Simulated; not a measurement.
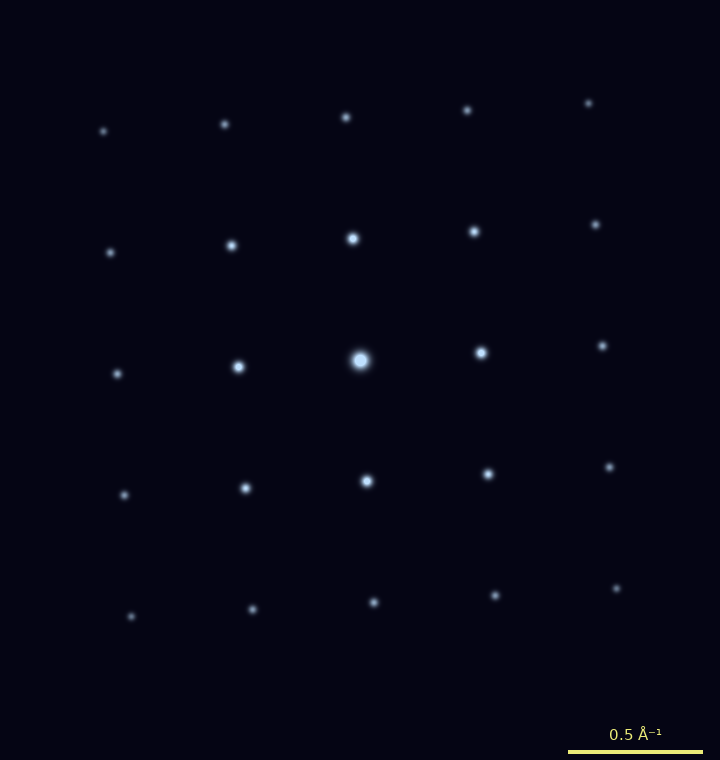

The pattern is a kinematic simulation for 300 kV electrons (no multiple scattering; isotropic B = 0.5 Å²).

Candidate phases (model or computed cells):
A. NbN, space group Fm-3m (No. 225), a = 4.390 Å
B. Al, space group Fm-3m (No. 225), a = 4.037 Å
C. Si3N4, space group P6_3/m (No. 176), a = 7.606 Å, c = 2.906 Å (hexagonal axes)

> Identify the phase and the zone axis.

Candidate A (NbN), along [001] or an equivalent direction. The spots form a square net with both shortest vectors at d = 2.19 Å, 90.0° apart. They index as 2 0 0 and 0 2 0; no zone of the other candidates with indices up to 3 has this net.

Cost: 3 timed runs behind this took 6.4 to 80 s of wall time each, on 2 threads of Arm Neoverse N1 or Arm Neoverse V1 (where recorded). Some hosts were shared with other jobs. The program was a development build.
